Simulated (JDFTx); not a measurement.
# TlI (Pm-3m) in JDFTx: notebook

One crystal, TlI, is run at these levels: LDA; tasks: equation of state.

Program: JDFTx 1.7.0 (patched build). These are calculated values, not measurements. Logs are shortened: lines on timing, memory, paths and dates and some standing lists are left out, and cuts for length are marked. The log counts tension as positive stress, the text compression.

### Step 1. The structure

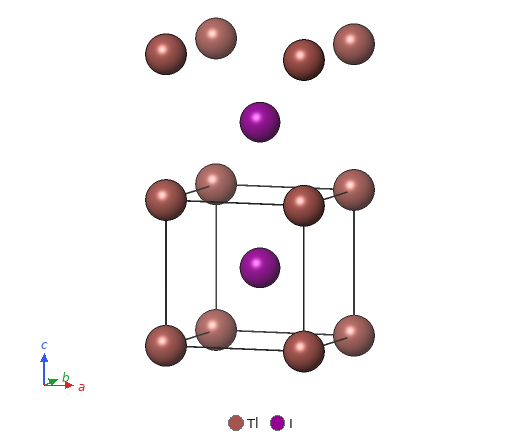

The structure, seen slightly off an axis (thallium brown, iodine purple).

### Step 2. Equation of state, LDA, 34.77 Å³/atom (volume scaled by 0.94)

File TlI.in:

```
lattice Cubic 7.7711254371
coords-type Lattice
ion Tl     0.0000000000     0.0000000000     0.0000000000 1
ion I      0.5000000000     0.5000000000     0.5000000000 1

ion-species pseudo/Tl.upf
ion-species pseudo/I.upf
elec-cutoff 35 280
elec-ex-corr lda-PW
kpoint-folding 6 6 6
elec-smearing Fermi 0.0018374661
elec-n-bands 16
electronic-SCF nIterations 100 energyDiffThreshold 1e-09
electronic-minimize nIterations 30 energyDiffThreshold 1e-7
forces-output-coords Cartesian

dump-name run.$VAR
dump End Ecomponents EigStats BandEigs Kpoints Forces Stress ElecDensity Dtot KEdensity
```

Potentials or basis: PseudoDojo-SR-LDA-0.4.1-standard with smoothed tails.

Command:

```sh
> jdftx -c 2 -i TlI.in -o TlI.out
```

Log:

```text
*************** JDFTx 1.7.0 (patched build) ***************

Input parsed successfully to the following command list (including defaults):
[... the input with its defaults ...]

---------- Setting up symmetries ----------

Found 48 point-group symmetries of the bravais lattice
Found 48 space-group symmetries with basis
Applied RMS atom displacement 0 bohrs to make symmetries exact.

---------- Initializing the Grid ----------
R =
[      7.77113            0            0  ]
[            0      7.77113            0  ]
[            0            0      7.77113  ]
unit cell volume = 469.301
G =
[    0.80853          0          0  ]
[          0    0.80853          0  ]
[          0          0    0.80853  ]
Minimum fftbox size, Smin = [  60  60  60  ]
Chosen fftbox size, S = [  60  60  60  ]

---------- Initializing tighter grid for wavefunction operations ----------
R =
[      7.77113            0            0  ]
[            0      7.77113            0  ]
[            0            0      7.77113  ]
unit cell volume = 469.301
G =
[    0.80853          0          0  ]
[          0    0.80853          0  ]
[          0          0    0.80853  ]
Minimum fftbox size, Smin = [  44  44  44  ]
Chosen fftbox size, S = [  48  48  48  ]

---------- Exchange Correlation functional ----------
Initalized Slater LDA exchange.
Initalized Perdew-Wang LDA correlation.

---------- Setting up pseudopotentials ----------
Width of ionic core gaussian charges (only for fluid interactions / plotting) set to 0

Reading pseudopotential file 'pseudo/Tl.upf':
  'Tl' pseudopotential, 'SLA  PW   NOGX NOGC' functional
  Generated using ONCVPSP code by D. R. Hamann
  13 valence electrons, 3 orbitals, 6 projectors, 1001 radial grid points, with lMax = 2
    5D    l: 2   occupation: 10.0   eigenvalue: -0.574157
    6S    l: 0   occupation:  2.0   eigenvalue: -0.361232
    6P    l: 1   occupation:  1.0   eigenvalue: -0.094660
  Core radius for overlap checks: 2.47 bohrs.

Reading pseudopotential file 'pseudo/I.upf':
  'I' pseudopotential, 'SLA  PW   NOGX NOGC' functional
  Generated using ONCVPSP code by D. R. Hamann
  7 valence electrons, 2 orbitals, 6 projectors, 1001 radial grid points, with lMax = 2
    5S    l: 0   occupation:  2.0   eigenvalue: -0.648701
    5P    l: 1   occupation:  5.0   eigenvalue: -0.266021
  Core radius for overlap checks: 2.24 bohrs.

Initialized 2 species with 2 total atoms.

Folded 1 k-points by 6x6x6 to 216 k-points.

---------- Setting up k-points, bands, fillings ----------
Reduced to 20 k-points under symmetry.
Computing the number of bands and number of electrons
Calculating initial fillings.
nElectrons:  20.000000   nBands: 16   nStates: 20

----- Setting up reduced wavefunction bases (one per k-point) -----
average nbasis = 4641.079 , ideal nbasis = 4641.387

---------- Setting up ewald sum ----------
Optimum gaussian width for ewald sums = 2.761991 bohr.
Real space sum over 1331 unit cells with max indices [  5  5  5  ]
Reciprocal space sum over 2197 terms with max indices [  6  6  6  ]

---------- Allocating electronic variables ----------
Initializing wave functions:  linear combination of atomic orbitals
Note: number of bands (16) exceeds available atomic orbitals (13)
Tl pseudo-atom occupations:   s ( 2 )  p ( 1 )  d ( 10 )
I pseudo-atom occupations:   s ( 2 )  p ( 5 )
	FillingsUpdate:  mu: +0.249296130  nElectrons: 20.000000
LCAOMinimize: Iter:   0  F: -62.6014522219052978  |grad|_K:  1.953e-03  alpha:  1.000e+00
	FillingsUpdate:  mu: +0.244727511  nElectrons: 20.000000
LCAOMinimize: Iter:   1  F: -62.6070845128696973  |grad|_K:  1.523e-04  alpha:  4.994e-01  linmin: -3.062e-01  cgtest:  9.040e-01
LCAOMinimize: Encountered beta<0, resetting CG.
[... 4 lines of inner loops ...]
LCAOMinimize: Encountered beta<0, resetting CG.
	FillingsUpdate:  mu: +0.244380439  nElectrons: 20.000000
LCAOMinimize: Iter:   4  F: -62.6071156663543746  |grad|_K:  1.869e-07  alpha:  5.497e-01  linmin:  1.213e-05  cgtest: -6.211e-05
LCAOMinimize: Converged (|Delta F|<1.000000e-06 for 2 iters).

-------- Electronic minimization -----------
Will mix electronic density at each iteration.
	FillingsUpdate:  mu: +0.244380439  nElectrons: 20.000000
	FillingsUpdate:  mu: +0.238316881  nElectrons: 20.000000
SCF: Cycle:  0   F: -62.624659815595798   dF: -1.754e-02   |Residual|: 2.442e-02   |deigs|: 1.115e-01
	FillingsUpdate:  mu: +0.236476341  nElectrons: 20.000000
SCF: Cycle:  1   F: -62.625637787175336   dF: -9.780e-04   |Residual|: 9.775e-03   |deigs|: 4.559e-03
	FillingsUpdate:  mu: +0.235310468  nElectrons: 20.000000
SCF: Cycle:  2   F: -62.625791250762404   dF: -1.535e-04   |Residual|: 1.953e-03   |deigs|: 1.654e-03
	FillingsUpdate:  mu: +0.235295343  nElectrons: 20.000000
SCF: Cycle:  3   F: -62.625792734010581   dF: -1.483e-06   |Residual|: 3.940e-04   |deigs|: 2.177e-04
	FillingsUpdate:  mu: +0.235252802  nElectrons: 20.000000
SCF: Cycle:  4   F: -62.625793070904997   dF: -3.369e-07   |Residual|: 1.255e-04   |deigs|: 1.021e-04
	FillingsUpdate:  mu: +0.235252194  nElectrons: 20.000000
SCF: Cycle:  5   F: -62.625793144367961   dF: -7.346e-08   |Residual|: 4.627e-05   |deigs|: 1.055e-04
	FillingsUpdate:  mu: +0.235249533  nElectrons: 20.000000
SCF: Cycle:  6   F: -62.625793166557855   dF: -2.219e-08   |Residual|: 2.743e-05   |deigs|: 1.619e-04
	FillingsUpdate:  mu: +0.235250720  nElectrons: 20.000000
SCF: Cycle:  7   F: -62.625793173270552   dF: -6.713e-09   |Residual|: 2.809e-06   |deigs|: 8.273e-05
	FillingsUpdate:  mu: +0.235250706  nElectrons: 20.000000
SCF: Cycle:  8   F: -62.625793174388306   dF: -1.118e-09   |Residual|: 2.325e-06   |deigs|: 4.172e-05
	FillingsUpdate:  mu: +0.235250805  nElectrons: 20.000000
SCF: Cycle:  9   F: -62.625793174963455   dF: -5.751e-10   |Residual|: 1.140e-06   |deigs|: 6.790e-05
	FillingsUpdate:  mu: +0.235250776  nElectrons: 20.000000
SCF: Cycle: 10   F: -62.625793175053161   dF: -8.971e-11   |Residual|: 2.148e-07   |deigs|: 3.872e-05
SCF: Converged (|Delta E|<1.000000e-09 for 2 iters).

Setting wave functions to eigenvectors of Hamiltonian

# Stress tensor in Cartesian coordinates [Eh/a0^3]:
[  3.10595e-05            0            0  ]
[            0  3.10595e-05            0  ]
[            0            0  3.10595e-05  ]

# Ionic positions in lattice coordinates:
ion Tl   0.000000000000000   0.000000000000000   0.000000000000000 1
ion I   0.500000000000000   0.500000000000000   0.500000000000000 1

# Forces in Cartesian coordinates:
force Tl   0.000000000000000  -0.000000000000000  -0.000000000000000 1
force I   0.000000000000000  -0.000000000000000  -0.000000000000000 1

# Energy components:
   Eewald =      -49.1874184286209584
       EH =       14.1056677212065722
     Eloc =      -41.7489977077622498
      Enl =       -8.4963034949349208
      Exc =      -22.9053341717684376
 Exc_core =       11.1033827893611825
       KE =       34.5032101270232801
-------------------------------------
     Etot =      -62.6257931654955229
       TS =        0.0000000095576360
-------------------------------------
        F =      -62.6257931750531611

IonicMinimize: Iter:   0  F: -62.625793175053161  |grad|_K:  7.878e-42
IonicMinimize: Converged (|grad|_K<1.000000e-04).

#--- Lowdin population analysis ---
# oxidation-state Tl +0.014
# oxidation-state I +0.017

Dumping 'run.eigStats' ...
	eMin: -0.236985 at state 0 ( [ +0.000000 +0.000000 +0.000000 ] spin 0 )
	HOMO: +0.211330 at state 10 ( [ +0.166667 +0.166667 +0.166667 ] spin 0 )
	mu  : +0.235251
	LUMO: +0.257087 at state 19 ( [ +0.500000 +0.500000 +0.500000 ] spin 0 )
	eMax: +0.690947 at state 19 ( [ +0.500000 +0.500000 +0.500000 ] spin 0 )
	HOMO-LUMO gap: +0.045757
	Optical gap  : +0.061872 at state 3 ( [ +0.000000 +0.000000 +0.500000 ] spin 0 )
Done!
[note: mu as printed may lie anywhere between the filled and the empty levels]
```

Wall time 17 s (2 threads of AMD EPYC 9R45 (Zen 5), shared host); peak memory 0.13 GiB.

What came out:

- Free energy: -1704.1346 eV
- Pressure: -0.9 GPa
- Band gap on the k mesh: 1.25 eV, indirect (least direct gap 1.68 eV)

Caveat: spin-orbit coupling is left out, which as a rule narrows the gap of such compounds by several tenths of an eV.

### Step 3. Equation of state, LDA, 35.51 Å³/atom (volume scaled by 0.96)

TlI.in: that of step 2 with these lines changed.

```diff
@@ -1,2 +1,2 @@
-lattice Cubic 7.7711254371
+lattice Cubic 7.8258534757
 coords-type Lattice
@@ -17,2 +17,2 @@
 dump-name run.$VAR
-dump End Ecomponents EigStats BandEigs Kpoints Forces Stress ElecDensity Dtot KEdensity
+dump End Ecomponents EigStats BandEigs Kpoints Forces Stress
```

Potentials or basis: PseudoDojo-SR-LDA-0.4.1-standard with smoothed tails.

Command:

```sh
> jdftx -c 2 -i TlI.in -o TlI.out
```

Wall time 15 s (2 threads of AMD EPYC 9R45 (Zen 5), shared host); peak memory 0.13 GiB.

The run converged. Its results:

| Quantity | Value |
| --- | --- |
| Free energy | -1704.1241 eV |
| Pressure | -1.4 GPa |
| Band gap on the k mesh | 1.33 eV, indirect (least direct gap 1.73 eV) |

Caveat: spin-orbit coupling is left out, which as a rule narrows the gap of such compounds by several tenths of an eV.

### Step 4. Equation of state, LDA, 36.25 Å³/atom (volume scaled by 0.98)

TlI.in: that of step 3 with these lines changed.

```diff
@@ -1,2 +1,2 @@
-lattice Cubic 7.8258534757
+lattice Cubic 7.8798265845
 coords-type Lattice
```

Command:

```sh
> jdftx -c 2 -i TlI.in -o TlI.out
```

It took 17 s on 2 threads of AMD EPYC 9R45 (Zen 5), shared host; peak memory 0.13 GiB.

The run converged. Its results:

```
Free energy            : -1704.1094 eV
Pressure               : -1.8 GPa
Band gap on the k mesh : 1.40 eV, indirect (least direct gap 1.78 eV)
```

Caveat: spin-orbit coupling is left out, which as a rule narrows the gap of such compounds by several tenths of an eV.

### Step 5. Equation of state, LDA, 36.99 Å³/atom

TlI.in: that of step 4 with these lines changed.

```diff
@@ -1,2 +1,2 @@
-lattice Cubic 7.8798265845
+lattice Cubic 7.9330702712
 coords-type Lattice
```

Command:

```sh
> jdftx -c 2 -i TlI.in -o TlI.out
```

It took 16 s on 2 threads of AMD EPYC 9R45 (Zen 5), shared host; peak memory 0.13 GiB.

It converged, with:

- Free energy: -1704.0913 eV
- Pressure: -2.1 GPa
- Band gap on the k mesh: 1.47 eV, indirect (least direct gap 1.82 eV)

Caveat: spin-orbit coupling is left out, which as a rule narrows the gap of such compounds by several tenths of an eV.

### Step 6. Equation of state, LDA, 37.73 Å³/atom (volume scaled by 1.02)

TlI.in: that of step 5 with these lines changed.

```diff
@@ -1,2 +1,2 @@
-lattice Cubic 7.9330702712
+lattice Cubic 7.9856086914
 coords-type Lattice
```

Potentials or basis: PseudoDojo-SR-LDA-0.4.1-standard with smoothed tails.

Command:

```sh
> jdftx -c 2 -i TlI.in -o TlI.out
```

It took 18 s on 2 threads of AMD EPYC 9R45 (Zen 5), shared host; peak memory 0.14 GiB.

The run converged. Its results:

```
Free energy            : -1704.0702 eV
Pressure               : -2.4 GPa
Band gap on the k mesh : 1.53 eV, indirect (least direct gap 1.86 eV)
Loewdin charges        : Tl +0.07; I -0.04 e
```

Caveat: spin-orbit coupling is left out, which as a rule narrows the gap of such compounds by several tenths of an eV.

### Step 7. Equation of state, LDA, 38.47 Å³/atom (volume scaled by 1.04)

TlI.in: that of step 6 with these lines changed.

```diff
@@ -1,2 +1,2 @@
-lattice Cubic 7.9856086914
+lattice Cubic 8.0374647463
 coords-type Lattice
```

Command:

```sh
> jdftx -c 2 -i TlI.in -o TlI.out
```

Run time: 18 s. Hardware: 2 threads of AMD EPYC 9R45 (Zen 5), shared host; peak memory 0.14 GiB.

It converged, with:

```
Free energy            : -1704.0464 eV
Pressure               : -2.7 GPa
Band gap on the k mesh : 1.59 eV, indirect (least direct gap 1.89 eV)
Loewdin charges        : Tl +0.08; I -0.06 e
```

Caveat: spin-orbit coupling is left out, which as a rule narrows the gap of such compounds by several tenths of an eV.

### Step 8. Equation of state, LDA, 39.21 Å³/atom (volume scaled by 1.06)

TlI.in: that of step 7 with these lines changed.

```diff
@@ -1,2 +1,2 @@
-lattice Cubic 8.0374647463
+lattice Cubic 8.0886601696
 coords-type Lattice
```

Command:

```sh
> jdftx -c 2 -i TlI.in -o TlI.out
```

Run time: 18 s. Hardware: 2 threads of AMD EPYC 9R45 (Zen 5), shared host; peak memory 0.14 GiB.

Results (log left out):

* Free energy: -1704.0203 eV
* Pressure: -2.9 GPa
* Band gap on the k mesh: 1.65 eV, indirect (least direct gap 1.93 eV)
* Loewdin charges: Tl +0.09; I -0.07 e

Caveat: spin-orbit coupling is left out, which as a rule narrows the gap of such compounds by several tenths of an eV.

### Step 9. Equation of state, LDA

Potentials or basis: PseudoDojo-SR-LDA-0.4.1-standard with smoothed tails.

No new run: the results of the series are fitted here.

What came out:

```yaml
Equilibrium_volume: "33.57 Å³/atom (rough: see the caveat)"
Bulk_modulus: 28 GPa (rough)
```

Energy against volume, from the lowest point:
| volume (Å³/atom) | energy (meV/atom) |
| --- | --- |
| 34.772 | 0.00 |
| 35.511 | 5.29 |
| 36.251 | 12.60 |
| 36.991 | 21.66 |
| 37.731 | 32.24 |
| 38.471 | 44.15 |
| 39.211 | 57.20 |

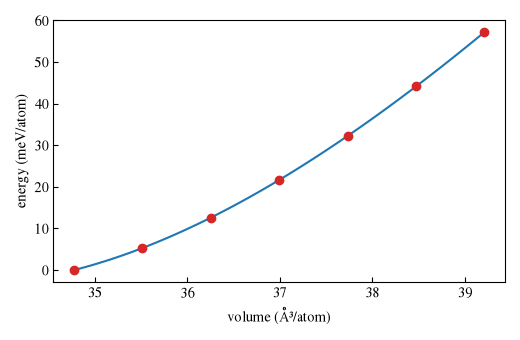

Energy against volume with the fitted curve.

Caveat: the minimum lies outside the volumes run.
